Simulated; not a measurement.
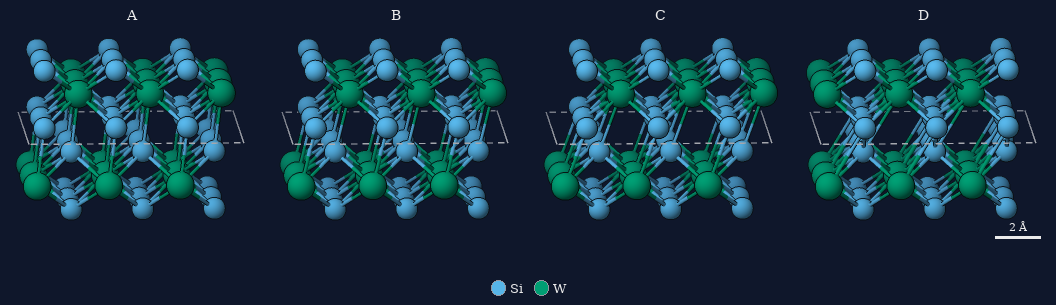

A scan of solid Si2W (I4/mmm) along one coordinate. The picture is a ball-and-stick view of the layers on both sides of the dashed plane, seen from the side, nearly along that plane.

Level of theory: DFT PBEsol, scalar-relativistic, plane waves, PAW. Settings: plane-wave cutoff 420 eV; k-point mesh 15 × 15 × 3; occupations gaussian; smearing width 0.15 eV; no spin polarisation. Energies (free energies at the smearing named) are counted from the relaxed crystal.

Which coordinate changes from frame to frame?

Answer. The crystal above a cut along the (0 0 1) plane of the conventional cell (between a plane of Si below and one of Si above, 1.32 Å apart) is slid rigidly by fractions of an in-plane lattice vector 3.20 Å long (a generalised stacking fault). In the frames the slip is 0.10 (A), 0.20 (B), 0.30 (C), 0.50 (D). One cut stands in each cell, which starts 15.6 Å high; nothing is relaxed, and the dashed outline marks the cut. Their energies are 448 mJ/m², 1698 mJ/m², 3433 mJ/m², 5779 mJ/m².

Time and hardware: 6 of the runs behind this (PBEsol single point; inputs of 12 atoms) took 24 to 65 s of wall time each (median 49 s), on 2 threads of Arm Neoverse V2. The hosts were shared, and the program was a development build.
